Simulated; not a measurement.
System: La₂O₃ (space group P-62m).

Computed with an electronic-structure code: all-electron LAPW DFT, no spin polarisation; energies at scaled volumes of the given cell, shape and fractions fixed, counted from the fit's minimum, third-order Birch-Murnaghan fit. All runs: no spin polarisation.

k mesh 5×5×8; occupations Fermi–Dirac; smearing width 0.05 eV; potentials all electron LAPW, scalar relativistic.

What does the calculation give for the pressure against volume, with one curve for each functional? The cases: PBEsol; LDA.

The fitted equilibrium volumes, smallest first, are LDA 21.736, PBEsol 22.207 Å³/atom. The fitted bulk moduli, smallest first, are PBEsol 100.7, LDA 107.3 GPa. For PBEsol, the pressure falls from 5.76 GPa at volume 21.10 Å³/atom to −5.98 GPa at 23.79 Å³/atom, and changes sign near 22.22 Å³/atom. For LDA, the pressure falls from 3.41 GPa at volume 21.10 Å³/atom to −7.98 GPa at 23.79 Å³/atom, and changes sign near 21.74 Å³/atom.

PBEsol:
```tsv
volume (Å³/atom)	pressure (GPa)
21.10	5.76
21.55	3.25
22.00	0.99
22.45	-1.04
22.89	-2.87
23.34	-4.51
23.79	-5.98
```

LDA:
```tsv
volume (Å³/atom)	pressure (GPa)
21.10	3.41
21.55	0.96
22.00	-1.24
22.45	-3.21
22.89	-4.98
23.34	-6.56
23.79	-7.98
```

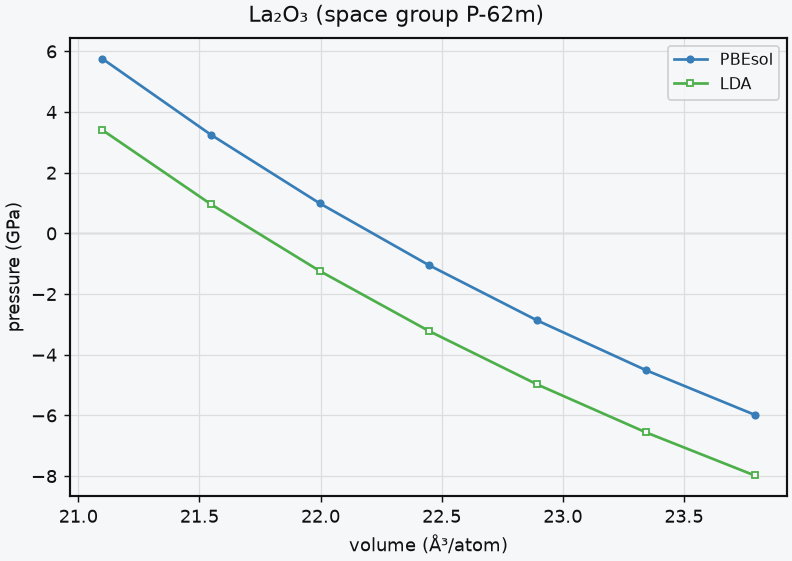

Limits of the calculation: the atomic fractions, and in a volume scan the shape, are frozen while scaling, which makes layered, chain and framework solids too stiff.

Wall time of the runs with 5 atoms in the input: LDA equation of state, 2.2 min; PBEsol equation of state, 2.3 min. They ran on 4 threads of Intel Xeon at 2.7 GHz. The times give a sense of scale, and aren't a controlled comparison. The hosts were shared, and the program was a development build.
